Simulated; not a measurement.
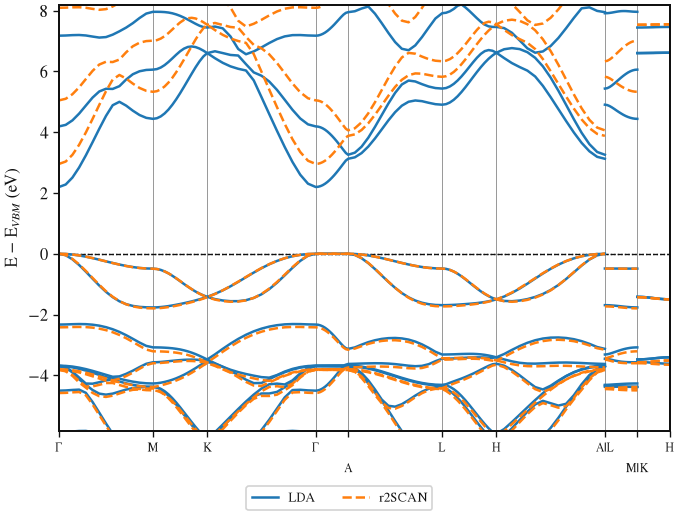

Band structures of Al₂O₃, space group P-3m1, 5 atoms in the cell (a = 3.017 Å, c = 7.575 Å (hexagonal axes)), by two methods on the same cell. Each is counted from its own valence-band top.

### How do the methods compare?

LDA gives a gap of 2.20 eV along the path and r2SCAN gives a gap of 2.96 eV along the path. Over the top 3 filled bands the two differ by 0.04 eV on average.

Settings. LDA: built-in PAW, no spin polarisation, no spin-orbit coupling, 10×10×4 k mesh, 420 eV cutoff, Fermi-Dirac smearing of 0.05 eV. r2SCAN: built-in PAW, no spin polarisation, no spin-orbit coupling, 10×10×4 k mesh, 500 eV cutoff, Fermi-Dirac smearing of 0.05 eV.

The cell is at −8 GPa in LDA and −6 GPa in r2SCAN. The PAW data sets were made with another functional. LDA, GGA and most meta-GGA functionals understate gaps. The usual form of Al2O3 is corundum.

Wall-clock times with 5 atoms in the input: LDA band structure, 7.2 s; r2SCAN band structure, 9.9 s. They ran on one thread of Intel Xeon at 2.3 GHz. Each time covers all that its run computed. The hosts were shared with other jobs. The program was a development build.
